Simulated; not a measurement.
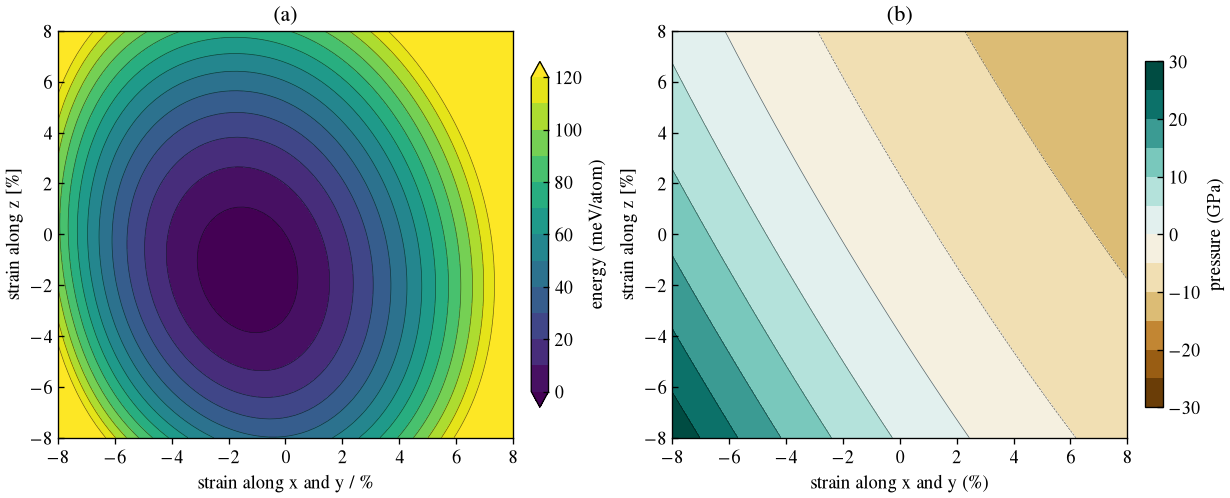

CaF2 (P4/mmm, No. 123; 3 atoms in the cell). The cell is strained homogeneously, by one strain along x and y and another along z, with fractional coordinates fixed (x along [1 0 0], z along [0 0 1] of the conventional cell). The first coordinate is: strain along x and y; the second: strain along z. Grid: 5 × 5 points. Points are written as (first, second). All energies are given in meV/atom relative to the lowest grid point. The reference cell is the one listed in the database, not relaxed at this level. Computed with DFT r2SCAN, scalar-relativistic, plane waves, PAW. Settings: cutoff 500 eV, k-mesh 6×6×8 in the order of the run's cell vectors, gaussian smearing 0.05 eV, no spin polarisation.

Panel (a) is the energy and panel (b) the computed pressure on the same grid.

In the figure: filled contours, one colour for all values above the top of the scale. Between grid points the surface is interpolated.

> How does the pressure vary over the map, and what is it at the lowest grid point?

It runs from −12.8 GPa at (8 %, 8 %) to 29.0 GPa at (−8 %, −8 %). At the lowest grid point, (0 %, 0 %), it is −3.3 GPa.
